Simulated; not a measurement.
## Run report: MoSe$_{2}$, single-point calculation

System: MoSe$_{2}$ (R3m, 3 atoms in the cell).
Method: DFT PBE, scalar-relativistic, plane waves, PAW, spin-polarised.

The structure derives from an entry of the Crystallography Open Database. It belongs to a series of runs on one base structure; here: the base's level on the hybrids' mesh.

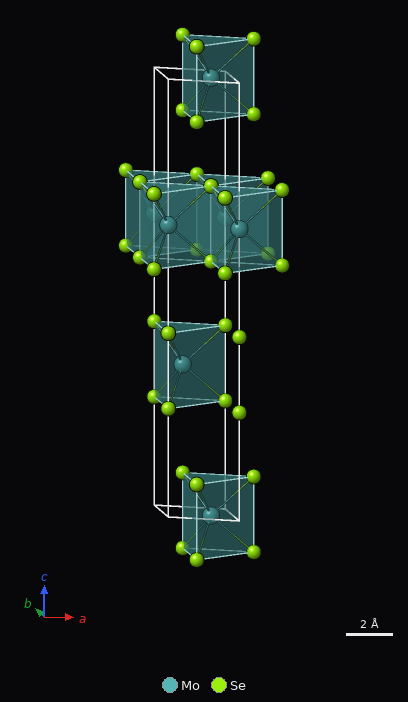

Figure 1. The input geometry (polyhedral view of the cell 3 times as large as that of the calculation, set on its symmetry axes, seen slightly off an axis; polyhedra are completed across the faces of the cell). An atom can appear more than once, as a periodic image.

Summary:

- outcome: converged
- space group (tolerance 0.01 Å): R3m (160)
- electrons treated: 46
- free energy: −15896.2322 eV
- Fermi energy: 12.971 eV
- gap on the k-point mesh: 1.14 eV
- net moment of the cell: 0.00 μB
- integrated absolute moment: 0.00 μB
- pressure: 2.45 GPa
- largest force (length of the vector): 0.038 eV/Å
- hardware: 4 threads of Arm Neoverse V1, 24 GiB of memory available, shared host
- wall time: 1.6 s (CPU time 5.3 s)
- peak memory: 0.35 GiB

Remarks:

The program warns: some starting moments were not kept.

Input file:
```yaml
crystal:
  lattice:
    - [1.6459541309, 0.9502920605, 6.4643628266]
    - [-1.6459541309, 0.9502920605, 6.4643628266]
    - [0.0, -1.9005841211, 6.4643628266]
  atoms:
    - { symbol: Mo, position: [0.6668371088, 0.6668371088, 0.6668371088], spin: 0.05 }
    - { symbol: Se, position: [0.2472747366, 0.2472747366, 0.2472747366] }
    - { symbol: Se, position: [0.4196548213, 0.4196548213, 0.4196548213] }
basis:
  ecutwfc: 420
  ecutrho_ratio: 4
kpoints:
  mp_grid: { grid: [4, 4, 4] }
hamiltonian:
  xc: pbe
scf:
  occupations: { method: gaussian, width: 0.05 }
  lower_state_search: "off"
output:
  forces: true
  stress: true
  eigenvalues: true
  populations: true
  write_density: true
  write_potential: true
  elf: true
  volumetric_format: npy
magnetization:
  spin_polarized: true
checkpoint:
  read: start.run
  write: ck
  compress: false
  write_wavefunctions: false
  write_every: 100000
```

Run as:
```bash
dft run input.yaml --threads 4 --pin off --max-ram 8192MiB --backend cpu --events-out ev --progress --plain --runs-dir out
```

The program's output:
```
Warning: checkpoint.read: basis.fft_grid_basis: the saved state records [[1, 0, -1], [0, 1, -1], [0, 0, 1]]; without it this run's FFT boxes would lie on [[1, -1, 0], [0, 1, 0], [0, -1, 1]]; this run lays them on the saved basis, on which the saved density and orbitals are stored
Engine: dft, aarch64-unknown-linux-gnu
Pseudopotentials: kind: paw
Pseudopotential: Mo, paw, valence charge 14, recommended cutoff 420 eV (normal), Mo.paw
Pseudopotential: Se, paw, valence charge 16, recommended cutoff 420 eV (normal), Se.paw
Functional definition: PBE
  parameter kappa = 0.804
  parameter beta = 0.06672455060314922
  exchange = pbe_x(kappa = kappa, mu = beta*pi^2/3)
  correlation = pbe_c(beta = beta)
Crystal: 3 atoms, lattice volume = 60.667 Å³
Basis set: ecut = 420 eV, 1209 PW (Γ), FFT grids on a1−a3, a2−a3, a3, exchange–correlation on 48×48×96 points (8 copies of the dense FFT grid, shifted against one another)
Bands: 28, of which v1, the nominal top of the filled ones, is band 23 counted from 1 (22 counted from 0)
Symmetry: 6 space group operations
Space group: R3m (ITA 160), of the structure as read, at distance tolerance 3.9e-5 Å
Magnetic group: BNS 160.65 (UNI 1295), of the structure as read, at distance tolerance 3.9e-5 Å
k-points: 13 of 64 (time reversal used)
Non-local potential: Mo, projectors of the file, l = 0: 3, l = 1: 2, l = 2: 2, l = 3: 1
Non-local potential: Se, projectors of the file, l = 0: 2, l = 1: 2, l = 2: 3, l = 3: 1
PAW form: soft (Blöchl's): semilocal exchange-correlation on the pseudo side does not see the compensation charge
PAW one-centre angular grid: Mo, 590 points (default); XC on 64 Gauss nodes
PAW one-centre angular grid: Se, 590 points (default); XC on 64 Gauss nodes
Initial density: read from a saved state, or passed on in memory by an earlier SCF of this step, an earlier step, the calling program or the single point that the run made first
Starting moments: Σ|m| = 0.05 μB on 1 of 3 sites; this step starts from the density that it was given
Initial wavefunctions: pseudopotential atomic-orbital guess
Functional: x = pbe(κ = 0.804, μ = 0.2195149727645171), c = pbe(β = 0.06672455060314922)
iter 1 solved again at ethr=1.65e-6 eV; its pass at ethr=3.10e-3 eV (dr2=7.58e-4 eV) is discarded
SCF iter   1: F=—  HF=-15896.232307 eV  |F-HF|=—  |Δ(HF+E_count)|=         —  Δρ=4.33e-4 (↑4.33e-4 ↓4.33e-4)  dr2=1.08e-3  dr2_m=6.26e-15  M=0.000 μB ∫|m|=0.000 μB  β_m=0.30  ethr=1.65e-6  ⟨swp⟩=3.0  Hψ=4410  notcnv=0
preconditioner: auto → Resta (q_TF=auto, 2.605 Å⁻¹)  ε∞=6.6  [insulator: Δε(μ)=1.142 eV  Ē_g=8.584 eV  σ=0.050 eV  W_gap=1.00  n_scr=22 (ndim 8)  ℏωp=20.2 eV  f_vac=0.040  D(μ)=0.00/eV (n_scr^D=0)  ε∞_Penn≈6.6]
spin=Collinear: Resta preconditioning applied to the charge; magnetization (m = ρ↑ − ρ↓) channel mixes plain (no charge-response kernel on spin).
SCF iter   2: F=—  HF=-15896.232180 eV  |F-HF|=—  |Δ(HF+E_count)|=   1.27e-4  Δρ=2.08e-4 (↑2.08e-4 ↓2.08e-4)  dr2=1.26e-4  dr2_m=4.03e-15  M=0.000 μB ∫|m|=0.000 μB  β_m=0.36  ethr=1.65e-6  ⟨swp⟩=1.8  Hψ=748  notcnv=0
SCF iter   3: F=—  HF=-15896.232164 eV  |F-HF|=—  |Δ(HF+E_count)|=   1.65e-5  Δρ=1.18e-4 (↑1.18e-4 ↓1.18e-4)  dr2=3.08e-5  dr2_m=5.55e-15  M=0.000 μB ∫|m|=0.000 μB  β_m=0.62  ethr=2.74e-7  ⟨swp⟩=1.4  Hψ=746  notcnv=0
SCF iter   4: F=—  HF=-15896.232159 eV  |F-HF|=—  |Δ(HF+E_count)|=   4.31e-6  Δρ=2.22e-5 (↑2.22e-5 ↓2.22e-5)  dr2=1.37e-6  dr2_m=1.49e-14  M=0.000 μB ∫|m|=0.000 μB  β_m=0.71  ethr=6.70e-8  ⟨swp⟩=2.0  Hψ=910  notcnv=0
SCF iter   5: F=—  HF=-15896.232160 eV  |F-HF|=—  |Δ(HF+E_count)|=   3.67e-7  Δρ=8.14e-6 (↑8.14e-6 ↓8.14e-6)  dr2=1.78e-7  dr2_m=3.20e-15  M=0.000 μB ∫|m|=0.000 μB  β_m=0.72  ethr=2.98e-9  ⟨swp⟩=2.0  Hψ=1250  notcnv=0
SCF iter   6: F=-15896.232160 eV  HF=-15896.232160 eV  |F-HF|=1.44e-8  |Δ(HF+E_count)|=   8.63e-8  Δρ=2.96e-6 (↑2.96e-6 ↓2.96e-6)  dr2=2.03e-8  dr2_m=7.00e-16  M=0.000 μB ∫|m|=0.000 μB  ethr=2.17e-10  ⟨swp⟩=8.1  Hψ=4568  notcnv=0
WARN: the starting moments were not kept: the SCF closed with an absolute magnetisation of 2.4e-8 μB, where they sum to 0.05 μB in size (1 site). That is at most 0.1 of that sum. Measured as dr2_m measures the in/out step, that magnetisation stands 4.6e-17 eV from none, at or under the dr2_threshold of 1.0e-7 eV: it is no larger than a step whose dr2_m would equal this threshold. The system may hold no moment; this SCF shows only that its start led to no more than that. This SCF took its magnetisation from a saved state (the deck's checkpoint.read, a session's seed or a resume), or from the single point or search that the run made first, and not from the starting moments. Where the run's atoms have moved since that state, how it is taken is a key of its own (checkpoint.density_extrapolation: follow_atoms, where typed, takes the whole of its magnetisation to them with its atoms, but for some exceptions; the density_extrapolation keyword of a session's seed is the same key). To be rid of a resumed run's state, run its deck in a fresh run directory. To be rid of the state of a single point that the run made first, give starting moments in the input or, where a deck that gives them still makes one, type scf.lower_state_search: off. To try another start, run it without that state.
SCF 1 converged in 6 iterations: F = -15896.232160 eV  dr2 = 2.03e-8
  greatest PAW one-centre occupation: 1.000 electrons in one spin orbital (limit 2), on the Se atom at site 1 (counted from 0), in its partial waves of l = 2
```

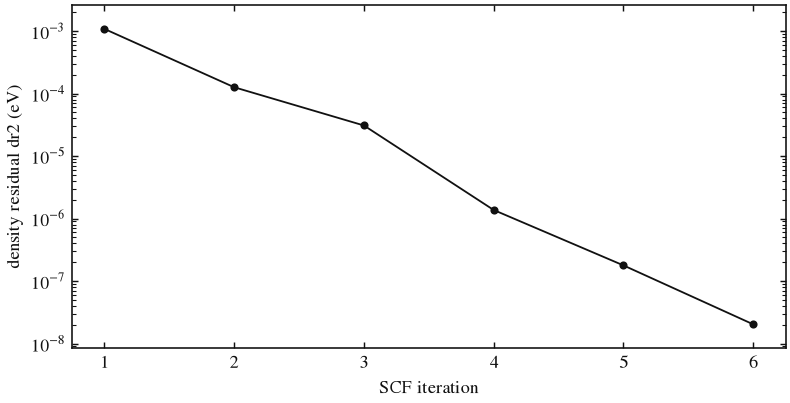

Figure 2. Convergence of the self-consistent field: density residual dr2 against the SCF iteration. The residual falls at every step.

```
SCF converged after 6 iterations
Magnetization: 0.0000 μB (23.0000 up, 23.0000 down)
Absolute magnetization: 0.0000 μB (∫|ρ↑−ρ↓|, with the PAW one-centre terms)
Spin contamination: 0.0000 ħ² per cell (⟨S²⟩ above its minimum at these occupations)
Per-site moments (μB) at R_I (Å): [(-3.1979997430688666e-10, 1.0438430442270412), (-3.909747999207815e-10, 1.0442550789929947), (-1.3062750996880142e-9, 1.0438430442270412)]
Free energy (F): -15896.232160 eV
Harris-Foulkes:  -15896.232160 eV  (|F-HF|=1.44e-8)
Internal energy: -15896.232160 eV  (E = F + TS)
E sigma→0 (E₀):  -15896.232160 eV
Fermi energy:    12.970791 eV
--- Per-component energies (eV) ---
  E_band       = -815.545619
  E_kinetic    = 679.609058
  E_local      = -5889.909376  (includes V_loc(G=0)·N_el)
  E_nonlocal   = -1047.822284
  E_hartree    = 2788.009791
  E_xc         = -392.989215
  E_vxc        = -426.875650  (∫ρ·V_xc dr)
  E_paw        = -7024.181817  (= ΣΔE_a)
  E_vpaw       = 293.436319  (= ΣTr[D̂ρ^β])
  E_aug_tail   = -0.001126  (compensation charges beyond the density's cutoff)
  E_ewald      = -5008.947191
  E_smearing   = -0.000000  (= −TS)
  E_closure    = -0.000000  (closes the sum)
  Σ components = -15896.232160   (vs F -15896.232160, Δ=0.00e0)
--- Forces (eV/Å), atoms counted from 1 ---
  atom   1  Mo    -0.00000000    -0.00000000     0.00812891
  atom   2  Se     0.00000000    -0.00000000     0.02989434
  atom   3  Se     0.00000000     0.00000000    -0.03803862
  max |Σ_I F_I| component: 1.54e-5 eV/Å
--- Stress (GPa, compression-positive) ---
        2.412555       0.000000       0.000000
        0.000000       2.412555      -0.000000
        0.000000      -0.000000       2.513435
  P = ⅓ Tr σ = 2.4462 GPa (24.462 kbar)
--- Band table (eV; the first three rows and the last of 26) ---
  k-point 0 ↑: bands = ["-48.7723", "-35.3896", "-35.3896", "-35.3882", "-35.3882", "-35.3537", "-35.3537", "-35.3527", "-35.3527", "-35.3402", "-35.3374", "-22.9303", "-22.7435", "-22.7435", "-2.4268", "-1.0573", "5.9500", "9.9178", "9.9178", "10.8794", "10.8794", "11.2856", "11.5980", "14.8273", "14.8273", "15.2149", "15.2149", "17.6740"]
  k-point 1 ↑: bands = ["-48.7606", "-35.3895", "-35.3881", "-35.3874", "-35.3861", "-35.3542", "-35.3540", "-35.3535", "-35.3529", "-35.3391", "-35.3363", "-22.9010", "-22.8763", "-22.7739", "-1.6193", "-0.6899", "6.8196", "8.3075", "8.8919", "9.8966", "10.6851", "11.0374", "11.1583", "13.5851", "14.3914", "15.1046", "15.5333", "19.3213"]
  k-point 2 ↑: bands = ["-48.7487", "-35.3896", "-35.3880", "-35.3852", "-35.3839", "-35.3550", "-35.3542", "-35.3540", "-35.3532", "-35.3380", "-35.3352", "-23.0062", "-22.8716", "-22.8040", "-0.5239", "-0.2400", "6.1816", "7.2212", "7.9843", "9.2051", "10.3443", "11.1890", "11.4943", "13.9981", "14.2547", "15.7893", "15.8716", "17.4124"]
  k-point 12 ↓: bands = ["-48.7723", "-35.3896", "-35.3896", "-35.3882", "-35.3882", "-35.3539", "-35.3539", "-35.3525", "-35.3525", "-35.3399", "-35.3376", "-22.9303", "-22.7435", "-22.7435", "-2.1245", "-1.5061", "7.1041", "8.9944", "9.8978", "9.8978", "10.9136", "10.9136", "12.4010", "14.9617", "14.9617", "15.0449", "15.0449", "18.2065"]
--- Löwdin populations: 3 sites ---
  site symbol       q [e]    m [muB]
     0     Mo     13.7668     0.0000
     1     Se     16.0360    -0.0000
     2     Se     16.0308     0.0000
  spilling = 0.003617 (of n_electrons = 46.000000)
```

File populations.tsv:
```
# site	symbol	l	j	q_up	q_dn
# orbitals = lowdin
# n_electrons = 46.000000
# spilling = 0.003617
0	Mo	0_4S	-	0.985310	0.985310
0	Mo	0_5S	-	0.254129	0.254129
0	Mo	1_4P	-	2.997307	2.997307
0	Mo	2_4D	-	2.646659	2.646659
1	Se	0_4S	-	0.910026	0.910026
1	Se	1_4P	-	2.108065	2.108065
1	Se	2_3D	-	4.999912	4.999912
2	Se	0_4S	-	0.909699	0.909699
2	Se	1_4P	-	2.105774	2.105774
2	Se	2_3D	-	4.999920	4.999920
```
